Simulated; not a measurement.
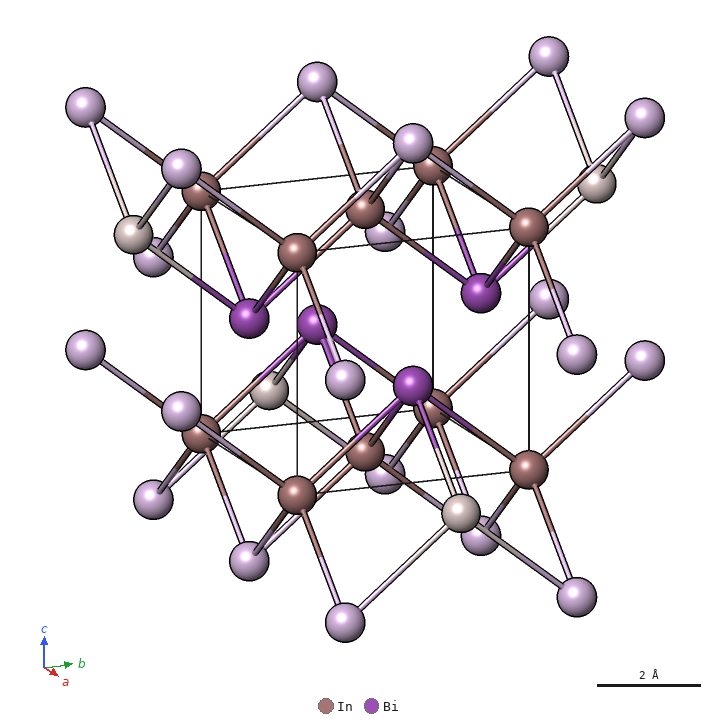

A ball-and-stick rendering, viewed slightly off an axis. The conventional unit cell is drawn as a box. Atoms of adjacent cells appear where they bond to atoms in the box, in fainter colours. Cell: a = 4.88 Å, b = 4.88 Å, c = 4.90 Å, α = 90.00°, β = 90.00°, γ = 90.00°.

The structure comes from a structure as deposited in the Crystallography Open Database. Earlier steps of the study may have refined or changed the cell and positions. A calculation with the program used it as input.

**Describe the arrangement of the atoms.**

Chemical formula InBi. The structure has P4/nmm (No. 129) symmetry and a primitive tetragonal lattice. Counting shared atoms by their share gives 2 In, 2 Bi, or 4 atoms. The sticks give these coordination numbers: In 4 and Bi 4.

Setup: unnamed code, DFT PBEsol, scalar-relativistic, plane waves, PAW; cutoff 420 eV, an 8×8×10 mesh of k-points, Gaussian smearing of 0.1 eV, no spin polarisation.

**How large a gap does the method give, if there is one?**

A metal: bands cross the Fermi level.

**State the Bader charges by element.**

In +0.17 e; Bi -0.17 e.

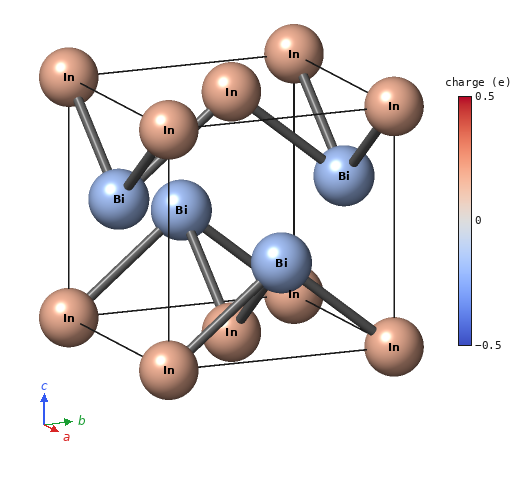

The atoms coloured by those charges. The run's cell of 4 atoms is drawn.

**Does this geometry sit at a stationary point of the energy?**

Yes. All forces vanish to within 0.01 eV/Å. The pressure is 0.0 GPa, close to zero.

Timing: a run of the PBEsol single point behind this (4 atoms in its input) took 3.9 min (wall time) on one thread of Intel Xeon at 2.5 GHz (Skylake/Cascade Lake), with a peak memory of 0.82 GiB. Launch command: `dft run input.yaml --threads 1 --pin off --max-ram 2560MiB --backend cpu --events-out ev --progress --plain --runs-dir out`. The host was shared, and the program was a development build.
